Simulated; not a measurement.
LaSb

Space group Fm-3m.

The calculation's input:

```
crystal:
  lattice:
    - [0.0, 3.245, 3.245]
    - [3.245, 0.0, 3.245]
    - [3.245, 3.245, 0.0]
  atoms:
    - { symbol: La, position: [0.0, 0.0, 0.0] }
    - { symbol: Sb, position: [0.5, 0.5, 0.5] }
basis:
  ecutwfc: 420
  fft_grid_basis: typed
kpoints:
  mp_grid: { grid: [8, 8, 8] }
hamiltonian:
  xc: pbe
  pseudopotentials: { kind: paw }
scf:
  occupations: { method: gaussian, width: 0.05 }
output:
  forces: true
  stress: true
  eigenvalues: true
  bader: true
  write_density: true
  volumetric_format: npy
  elf: true
```

Launched as:

```sh
dft run input.yaml --threads 1 --pin off --max-ram 3072MiB --backend cpu --events-out ev --progress --plain --runs-dir out
```

The picture shows the conventional cell (a = 6.49 Å, b = 6.49 Å, c = 6.49 Å, α = 90.00°, β = 90.00°, γ = 90.00°).

These are results of DFT PBE, scalar-relativistic, plane waves, PAW, not measurements.

What will a map of ρ − Σ ρ(atoms) show?

La–Sb (3.25 Å): Δρ is +0.04 e/Å³ at the midpoint. Over the whole cell, outside the masked cores, the largest gain, 0.04 e/Å³, lies 1.4 Å from an antimony nucleus and 1.9 Å from a lanthanum one, and the largest loss, 0.03 e/Å³, lies 1.4 Å from a lanthanum nucleus. In all about 0.24 e an atom is rearranged against the free atoms. Bader charges: La +1.47 and Sb −1.47 e.

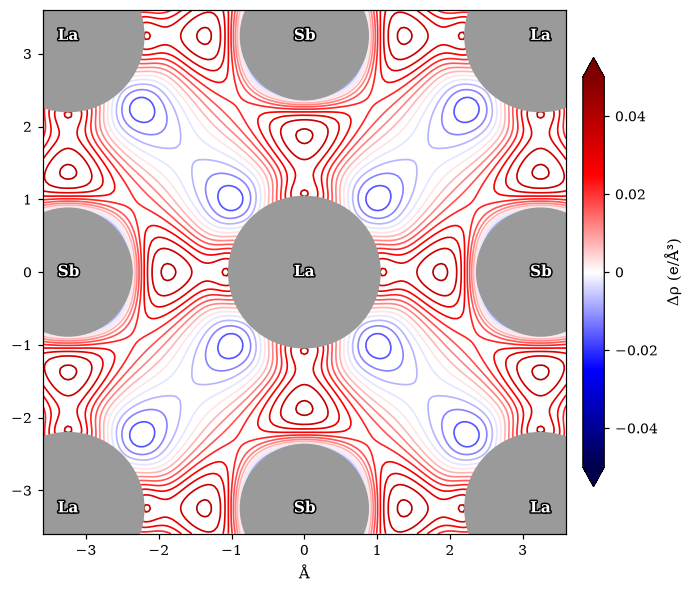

Computed deformation density: a map on the (100) plane of the conventional cell, with grey discs over the atomic cores.

Cores are masked to 1.0 Å (La) and 0.9 Å (Sb).

In a PAW calculation such maps are meaningful between the atoms, not at the nuclei.

The run behind this (2 atoms in its input) took 9.1 s on one thread of Arm Neoverse V2, with a peak memory of 0.35 GiB. The host was shared, and the program was a development build.
